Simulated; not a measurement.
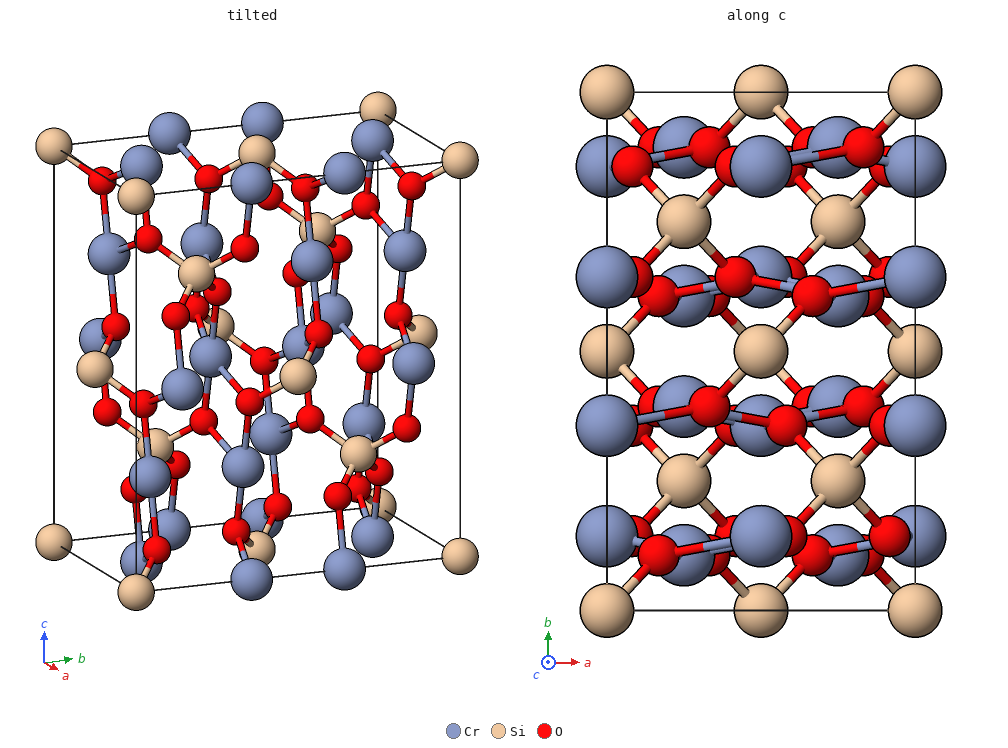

Figure: ball-and-stick view slightly off an axis and along the c axis. Atoms at the boundary of the conventional unit cell (the box) are drawn once for each face, edge or corner they touch.

Treated as bonds: Cr–O up to 2.52 Å, O–Si up to 2.05 Å (cut-off distances).

The composition is Cr2SiO4.

Describe the environment of the Si atoms.

Each Si has four O in a distorted tetrahedral arrangement.

Give the coordination environment of O.

Each O has two Cr and one Si.

What kind of network do the bonds form?

The bonds build a three-dimensional framework.

Note that this is a structure as deposited in the Crystallography Open Database, and that it hasn't been relaxed. An electronic-structure calculation with the program was run on it.

The run behind this (14 atoms in its input) took 2.7 min (wall time) on 2 threads (processor not recorded). The program was a development build.
